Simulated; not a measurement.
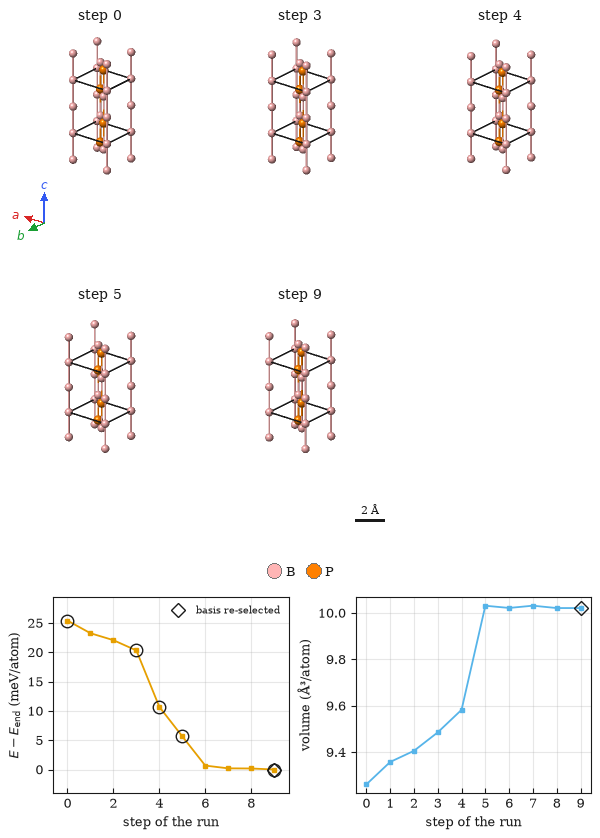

Frames of a relaxation of a crystal of B2P (a generated structure, set up in P6_3/mmc), marked on the history of the run. The picture is a ball-and-stick view of the cell of the calculation, seen from a free direction.

Case: Bi → P, In → B on all its sites, cell and atoms relaxed.

All numbers below come from DFT r2SCAN, scalar-relativistic, plane waves, PAW.

Input
```yaml
crystal:
  lattice:
    - [4.093731275, 0.0, 0.0]
    - [-2.0468656375, 3.5452752804, 0.0]
    - [0.0, 0.0, 3.828681458]
  atoms:
    - { symbol: B, position: [0.0, 0.0, 0.0] }
    - { symbol: B, position: [0.0, 0.0, 0.5] }
    - { symbol: B, position: [0.3333333333, 0.6666666667, 0.75] }
    - { symbol: B, position: [0.6666666667, 0.3333333333, 0.25] }
    - { symbol: P, position: [0.3333333333, 0.6666666667, 0.25] }
    - { symbol: P, position: [0.6666666667, 0.3333333333, 0.75] }
basis:
  ecutwfc: 500
kpoints:
  mp_grid: { grid: [12, 12, 10] }
hamiltonian:
  xc: r2scan
scf:
  occupations: { method: gaussian, width: 0.1 }
output:
  forces: true
  stress: true
  eigenvalues: true
  write_density: true
  write_potential: true
  elf: true
  volumetric_format: npy
relax:
  adjacent_minimum: "off"
  f_tol: 0.01
  max_steps: 60
  cell: { stress_tol: 0.1 }
```

Launched with:
```bash
dft run input.yaml --threads 1 --pin off --max-ram 2560MiB --backend cpu --events-out ev --progress --plain --runs-dir out
```

> Describe the path.

No atom moves by more than 0.005 Å relative to the cell. Cell: a = b 4.094 → 4.360 Å (+6.5 %), c 3.829 → 3.652 Å (−4.6 %). Volume +8.2 %. Some distances before and after: B1–B2 1.914 → 1.826 Å, B3–P5 1.914 → 1.826 Å. The space group stays P6_3/mmc (No. 194). Over 8 accepted moves (9 points after the start) the energy falls by 25.4 meV per atom. All forces vanish by symmetry, so only the cell relaxes. The pressure goes from 0.60 to −0.05 GPa. The SCF was repeated once at an unchanged geometry on a basis and grid sized afresh for the cell, which shifted the energy by 0.2 meV per atom at most. Cost: 4.9 min on 1 thread of Arm Neoverse N1, on a shared host, peak memory 0.54 GiB. Energy changes below include the shifts from bases selected anew. From step 0 to 3: volume +2.4 %, energy −5.1 meV per atom. From step 3 to 4: volume +1.0 %, energy −9.6 meV per atom. From step 4 to 5: volume +4.7 %, energy −5.0 meV per atom. From step 5 to 9: energy −5.7 meV per atom.

Limits of the set-up: without a dispersion correction the spacing of layers or molecules that only dispersion holds together is unreliable.
